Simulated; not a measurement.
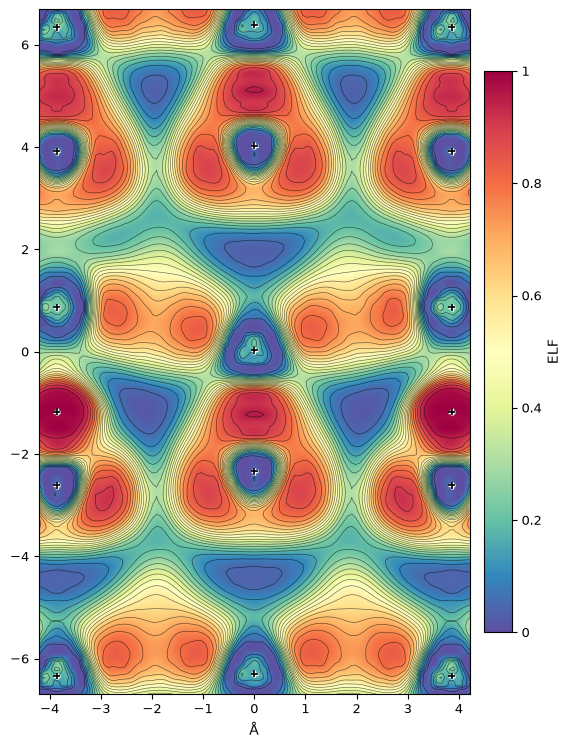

The ELF on a plane through atoms (crosses mark nuclei in the plane).

All numbers below come from DFT PBEsol, scalar-relativistic, plane waves, PAW.

Candidates:
A. K7Na4Cl12 (cell charge −1, with a compensating background) (cell with a defect), a = 8.50 Å, b = 8.50 Å, c = 10.51 Å, α = 90.00°, β = 90.00°, γ = 120.00°. 
B. Al16P16H (cell charge +1, with a compensating background) (cell with a defect), a = 7.72 Å, b = 7.72 Å, c = 12.68 Å, α = 90.00°, β = 90.00°, γ = 120.00°. 

> Which system is this?

Candidate B: Al16P16H on the (100) plane of the calculation cell, which holds Al, P and H. P–H (1.44 Å): the ELF climbs to about 1 towards the hydrogen, as it does in any bond to H: an ordinary covalent bond to hydrogen. Al–H (2.04 Å): the ELF climbs to about 1 towards the hydrogen.

Of two timed runs behind this (PBEsol relaxation; inputs of 23 to 33 atoms), the shorter took 57 s of wall time and the longer 3.4 min, on 4 threads of Arm Neoverse V1. The hosts were shared, and the program was a development build.
